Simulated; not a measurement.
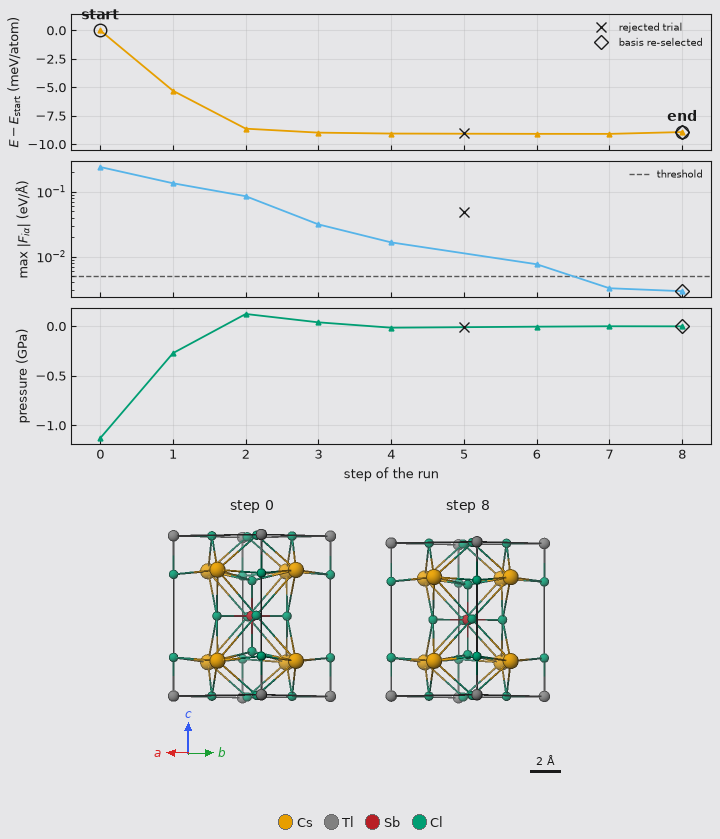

First and last geometry of a relaxation of crystalline Cs₄TlSbCl₁₂ (built on the database structure type), with the history of the run. A ball-and-stick model of the cell of the calculation, seen from a free direction.

The calculation used DFT, r2SCAN, plane waves, PAW. Set-up: plane-wave cutoff 500 eV; k-point mesh 4 × 4 × 2; occupations fermi dirac; smearing width 0.02 eV; no spin polarisation; cell and atoms relaxed; force threshold 0.005 eV/Å.

Q: Did the run converge, and what did it change?

A: It converged. The largest moves relative to the cell, 0.11 Å, are those of Cl atoms. Largest moves by element: Cl 0.11 Å, Cs 0.10 Å. Sb and Tl stay in place. Cell: a = b 7.650 → 7.469 Å (−2.4 %), c 10.973 → 10.477 Å (−4.5 %). Volume −9.0 %. Among the contacts that change: Cl–Cs 4.135 → 3.909 Å, Cl–Cs 3.887 → 3.765 Å, Cl–Cs 3.834 → 3.743 Å, Cl–Cs 3.598 → 3.546 Å. Bond angles that change, for instance: Cs–Cl–Cs 159.5° → 165.5°, Cs–Cl–Cs 81.7° → 85.0°, Cs–Cl–Cs 97.8° → 94.6°. The space group stays P4/mmm (No. 123). Over 6 accepted moves (8 points after the start) the energy falls by 8.9 meV per atom. Largest force component: 0.24 eV/Å at the start, 0.0029 eV/Å at the end. The pressure goes from −1.13 to 0.00 GPa. The line search rejected the trial step at point 5 of the run, counted from 0. At 1 point the geometry stayed and the basis and grid were re-selected for the new cell (energy shift of 0.2 meV per atom at most each time). The run took 19 s on 1 × NVIDIA H100 80GB HBM3 with 4 threads of AMD EPYC 7R13 Processor (Zen 3) (shared host), peak memory 2.2 GiB.
